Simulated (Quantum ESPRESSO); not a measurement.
**SnS: 7 runs along one coordinate**

System: SnS (Fm-3m, 2 atoms in the cell).
Method: Kohn-Sham DFT of a periodic cell, PBEsol, GBRV 1.5 PBEsol, no spin polarisation (Quantum ESPRESSO 7.5).

The 7 runs differ only in the geometry, by an even scaling of the cell at fixed fractional positions. The structure derives from an entry of the Crystallography Open Database.

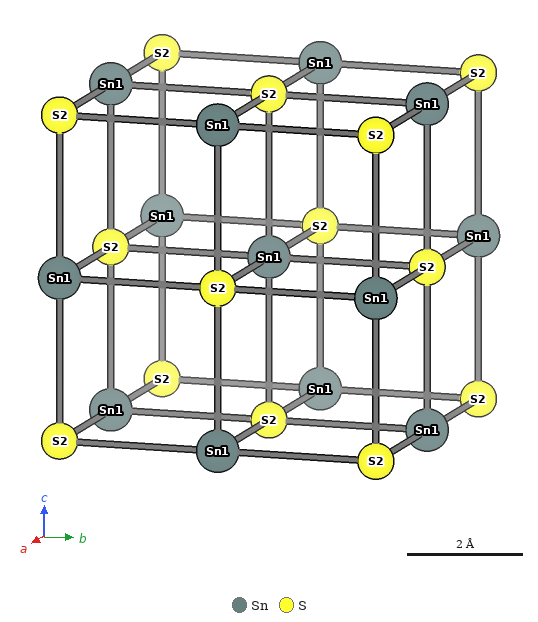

Figure 1. The structure of run 4 (ball-and-stick view of the cell 4 times as large as that of the calculation, set on its symmetry axes, seen slightly off an axis; atoms are numbered from 1 in the order of the input).

## Input of run 4
```
&CONTROL
  calculation = 'scf'
  prefix = 'pwscf'
  outdir = './tmp'
  pseudo_dir = './pseudo'
  tstress = .true.
  disk_io = 'nowf'
/
&SYSTEM
  ibrav = 0
  nat = 2
  ntyp = 2
  ecutwfc = 68
  ecutrho = 544
  nbnd = 16
  occupations = 'smearing'
  smearing = 'fd'
  degauss = 0.00367493
/
&ELECTRONS
  conv_thr = 4d-10
  electron_maxstep = 120
  mixing_beta = 0.5
/
ATOMIC_SPECIES
Sn   118.7100 sn_pbesol_v1.4.uspp.F.UPF
S     32.0600 s_pbesol_v1.4.uspp.F.UPF
CELL_PARAMETERS angstrom
   0.0000000000    2.9000000000    2.9000000000
   2.9000000000    0.0000000000    2.9000000000
   2.9000000000    2.9000000000    0.0000000000
ATOMIC_POSITIONS crystal
Sn     0.5000000000    0.5000000000    0.5000000000
S      0.0000000000    0.0000000000    0.0000000000
K_POINTS automatic
8 8 8 0 0 0
```

Command:
```bash
OMP_NUM_THREADS=1 mpirun -n 2 pw.x -nk 2 -in pw.in > pw.out
```

Run 2 differs from it as follows:
```diff
-   0.0000000000    2.9000000000    2.9000000000
-   2.9000000000    0.0000000000    2.9000000000
-   2.9000000000    2.9000000000    0.0000000000
+   0.0000000000    2.8608060062    2.8608060062
+   2.8608060062    0.0000000000    2.8608060062
+   2.8608060062    2.8608060062    0.0000000000
```

## Results, with one run withheld

| run | volume per atom (Å³) | free energy per atom, from the lowest run given (meV) | pressure (GPa) | gap on the mesh (eV) |
| --- | --- | --- | --- | --- |
| 1 | 22.926 | 3.43 | 1.81 | 0.73 |
| 2 | 23.413 | ? | ? | ? |
| 3 | 23.901 | 0.00 | −0.81 | 0.68 |
| 4 | 24.389 | 3.93 | −1.95 | 0.66 |
| 5 | 24.877 | 11.14 | −3.00 | 0.62 |
| 6 | 25.365 | 21.29 | −3.88 | 0.53 |
| 7 | 25.852 | 34.11 | −4.75 | 0.44 |

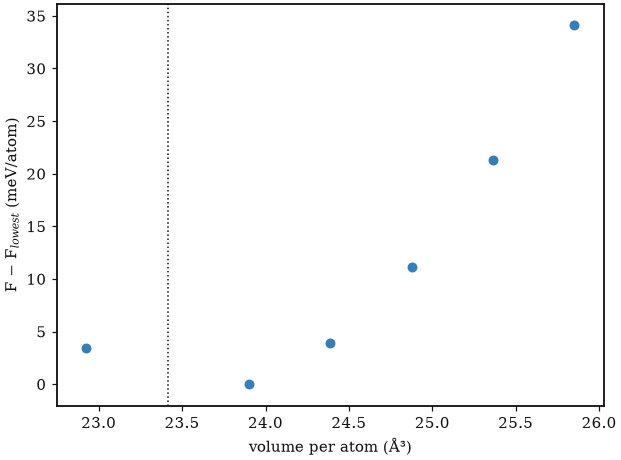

Figure 2. Free energy per atom of the runs given; the dotted line marks run 2.

What should run 2 give?

A cubic polynomial in V^(−2/3) (the Birch–Murnaghan form), fitted to the 6 runs given, misses them by at most 0.01 meV per atom. With x = V^(−2/3) − 0.11848 Å⁻², it reads F = 5.5637 − 4130.5 x + 6.8836e+05 x² − 59898 x³ (meV per atom). At run 2 it gives −0.29 meV per atom, and the run itself gives −0.30. The slope of the fit gives a pressure −dF/dV of 0.54 GPa there, and the run prints 0.43 GPa. The two needn't agree exactly: the fit is approximate, and the printed stress is taken on a finite basis. The fit has its minimum at 23.618 Å³ per atom, where V d²F/dV² gives 61.2 GPa: the bulk modulus at this level, since symmetry fixes the shape and the positions. The gap on the mesh goes, without turning, from 0.73 eV in run 1 to 0.44 eV in run 7; run 2 has 0.71 eV. These are gaps of this functional on this mesh, which can miss the band edges; they aren't the measured gap.

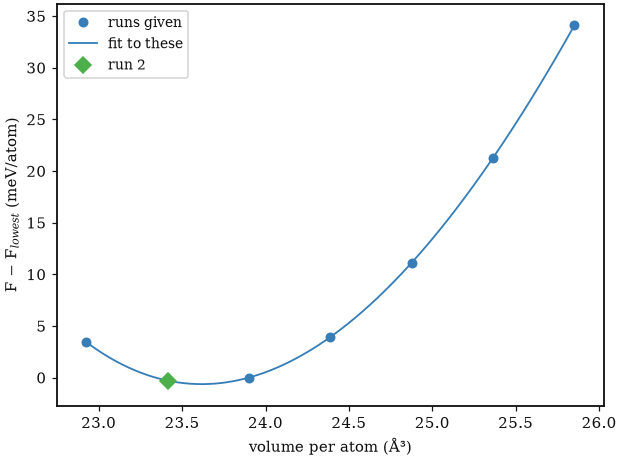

Figure 3. The fit and the withheld run.

## Some lines of the output (run 2)
```
[...]
     number of k points=    29  Fermi-Dirac smearing, width (Ry)=  0.0037
     total energy              =    -182.83561484 Ry
     total energy              =    -182.98763917 Ry
     total energy              =    -182.99592394 Ry
     total energy              =    -182.99624347 Ry
     total energy              =    -182.99633313 Ry
     total energy              =    -182.99634454 Ry
     total energy              =    -182.99634469 Ry
     total energy              =    -182.99634472 Ry
     the Fermi energy is     9.3397 ev
!    total energy              =    -182.99634472 Ry
     The total energy is F=E-TS. E is the sum of the following terms:
     Computing stress (Cartesian axis) and pressure
          total   stress  (Ry/bohr**3)                   (kbar)     P=        4.35
```

Timing: 7 timed runs behind this (PBEsol single point; inputs of 2 atoms) needed 23 to 34 s of wall time each (median 31 s), on 2 MPI ranks of Arm Neoverse V1. The hosts were shared, so the times are rough.
